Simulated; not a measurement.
NbH2: several calculations on one system

## 1. Relaxation

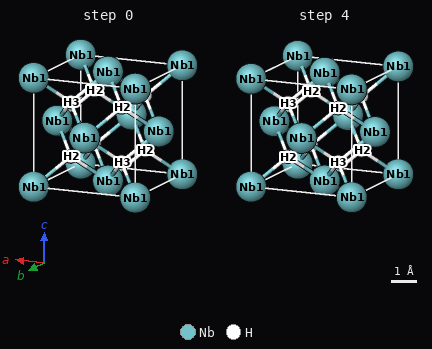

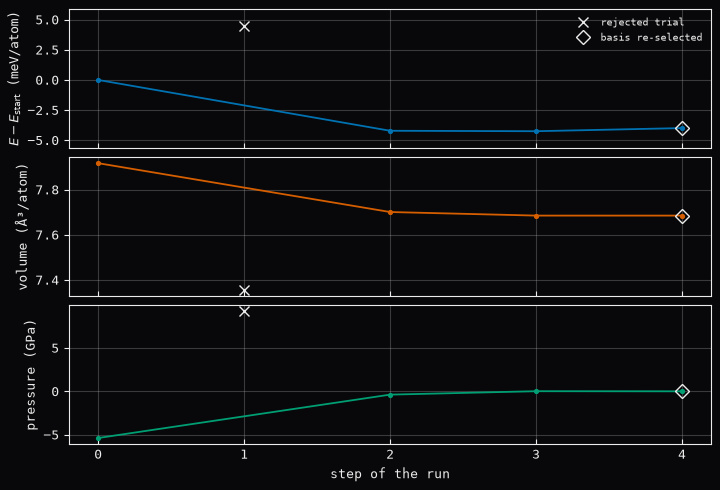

First and last geometry of a relaxation of crystalline NbH$_{2}$ (set up in Fm-3m), with the history of the run. The picture is a ball-and-stick view of the conventional cell (4 times the calculation's cell), seen from a free direction. Lengths and directions refer to the drawn axes.

Level of theory: DFT PBEsol, scalar-relativistic, plane waves, PAW. (plane-wave cutoff 420 eV; k-point mesh 16 × 16 × 16; occupations gaussian; smearing width 0.1 eV; no spin polarisation; cell and atoms relaxed; force threshold 0.005 eV/Å; at most 80 steps)

Read the history and describe the run.

It converged. The atoms keep their places relative to the cell (all moves are under 0.005 Å). The drawn cell changes as follows: a = b = c 4.563 → 4.518 Å (−1.0 %); the volume changes by −2.9 %. Some distances before and after: Nb1–Nb1 3.227 → 3.195 Å, Nb1–H2 1.976 → 1.956 Å. The space group stays Fm-3m (No. 225). Over 2 accepted moves (4 points after the start) the energy falls by 4.0 meV per atom. All forces vanish by symmetry, so only the cell relaxes. The pressure goes from −5.37 to 0.01 GPa. The line search rejected the trial step at point 1 of the run, counted from 0. At 1 point the geometry stayed and the basis and grid were re-selected for the new cell (energy shift of 0.3 meV per atom at most each time).

```
step  E − E(0), meV/atom  pressure, GPa  volume, Å³/atom                      note
   0                0.00          -5.37            7.917                          
   1                4.50           9.22            7.356                  rejected
   2               -4.21          -0.38            7.701                          
   3               -4.25           0.02            7.685                          
   4               -3.99           0.01            7.685  same geometry, new basis
```

## 2. A change

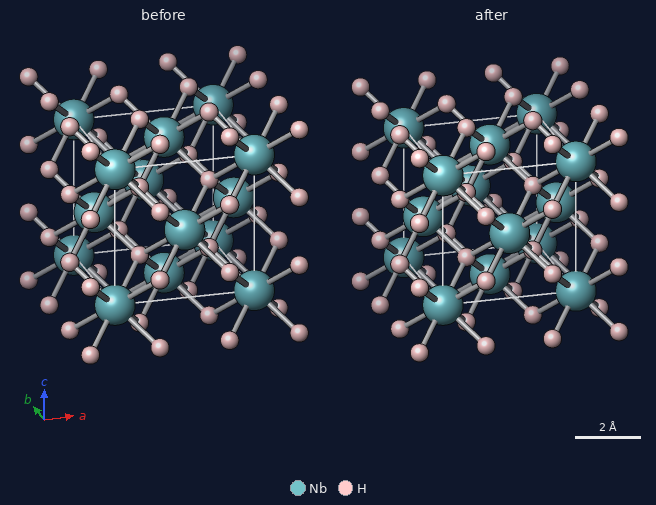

Left: solid NbH2 (set up in Fm-3m). Right: the same structure after one change, at the same scale. Style: ball-and-stick. Shown: the conventional cell (2 times the calculation's cell), from a free direction. Lengths and directions refer to the drawn axes.

Level of theory: DFT PBEsol, scalar-relativistic, plane waves, PAW. (plane-wave cutoff 420 eV; k-point mesh 12 × 12 × 8; occupations gaussian; smearing width 0.1 eV; no spin polarisation)

Question: What was changed?

Answer: Equal strain along all axes, −4.5 %, is applied. Symmetry leaves the atoms no freedom, so this is a single point.

Question: How do the computed properties respond?

Answer: Some distances before and after: H–Nb 1.956 → 1.868 Å. The space group stays Fm-3m (No. 225). The energy rises by 96.5 meV per atom. Pressure: 0.0 GPa before, 35.1 GPa after. All forces vanish by symmetry.

## 3. Series

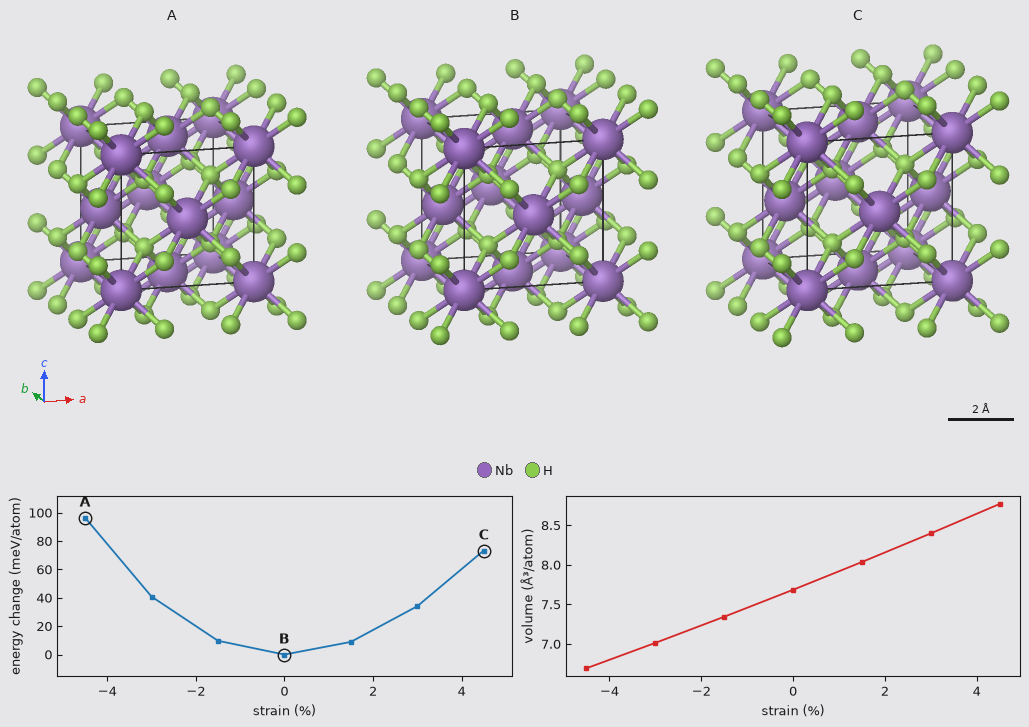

Members of a series of calculations on solid NbH2 (set up in Fm-3m), marked on the first curve. A ball-and-stick model of the conventional cell (2 times the calculation's cell), seen slightly off an axis. Lengths and directions refer to the drawn axes.

Computed with DFT PBEsol, scalar-relativistic, plane waves, PAW. (plane-wave cutoff 420 eV; k-point mesh 12 × 12 × 8; occupations gaussian; smearing width 0.1 eV; no spin polarisation)

Q: Describe the series.

A: Equal strain along all axes, cell held, atoms relaxed. A (strain −4.5 %): energy change 96.5 meV/atom, volume 6.69 Å³ per atom. B (strain 0.0 %): energy change 0.0 meV/atom, volume 7.68 Å³ per atom. C (strain 4.5 %): energy change 73.4 meV/atom, volume 8.77 Å³ per atom. The rest compares A with C. The drawn cell changes as follows: a = b = c 4.315 → 4.721 Å (+9.4 %); the volume changes by +31.0 %. Among the bonded contacts that change: H–Nb 1.868 → 2.044 Å.

Wall time of the runs, where recorded: PBEsol single point (7 runs, 6 atoms), 4.5 to 6.9 s each on one thread of Arm Neoverse V2; PBEsol cell relaxation (3 atoms), 13 s on one thread of Arm Neoverse V1. Launch command of the longest: `dft run input.yaml --threads 1 --pin off --max-ram 3072MiB --backend cpu --events-out ev --progress --plain --runs-dir out`. The times give a sense of scale, and aren't a controlled comparison. The hosts were shared, and the program was a development build.
